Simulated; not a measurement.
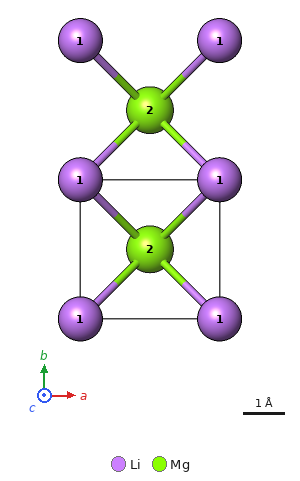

A scan of a crystal of LiMg (Pm-3m): the cell is strained along x and oppositely along y, with the atoms kept at their fractional coordinates. x, y and z are the Cartesian axes of the input. The picture shows the reference cell. The picture is a ball-and-stick view of the cell of the calculation, repeated 1 × 2 × 2 with one cell outlined, seen along the c axis.

Level of theory: DFT LDA, scalar-relativistic, plane waves, PAW. Set-up: plane-wave cutoff 420 eV; k-point mesh 14 × 14 × 14; occupations gaussian; smearing width 0.15 eV; no spin polarisation. Energies (free energies at the smearing named) are counted from the cell as listed in its source, which wasn't relaxed.

The input:
```yaml
crystal:
  lattice:
    - [3.415326, 0.0, 0.0]
    - [0.0, 3.415326, 0.0]
    - [0.0, 0.0, 3.415326]
  atoms:
    - { symbol: Li, position: [0.0, 0.0, 0.0] }
    - { symbol: Mg, position: [0.5, 0.5, 0.5] }
basis:
  ecutwfc: 420
kpoints:
  mp_grid: { grid: [14, 14, 14] }
hamiltonian:
  xc: lda
scf:
  occupations: { method: gaussian, width: 0.15 }
output:
  forces: true
  stress: true
  eigenvalues: true
```

### Give the energy at each point (the strain: −0.1500, −0.1125, −0.0750, −0.0375, 0.0000, 0.0375, 0.0750, 0.1125, 0.1312, 0.1500).

```csv
strain,E − E(ref) (meV/atom)
−0.1500,50.3
−0.1125,23.8
−0.0750,10.3
−0.0375,2.9
0.0000,0.0
0.0375,2.9
0.0750,10.3
0.1125,23.8
0.1312,35.4
0.1500,50.3
```

Points that are alike by symmetry were computed once.

The lowest computed point lies at the strain 0.00 (0.0 meV/atom). At the ends of the scan the energy is 50.3 meV/atom (−0.15) and 50.3 meV/atom (0.15). The unrelaxed reference is under a pressure of −1.3 GPa. The distortion takes the space group from Pm-3m to Pmmm. At the strain −0.15 the cell of the drawing goes a 3.415 → 2.903 Å, b 3.415 → 3.928 Å.

The computed profile (hollow markers are points alike by symmetry):

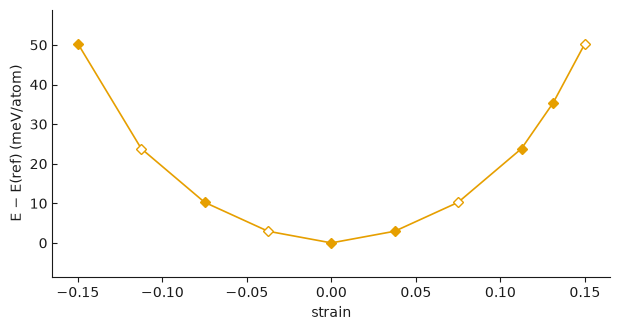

Time and hardware: 6 of the runs behind this (LDA single point; inputs of 2 atoms) needed 2.7 to 15 s of wall time each (median 11 s), on one thread (processor not recorded). The program was a development build.
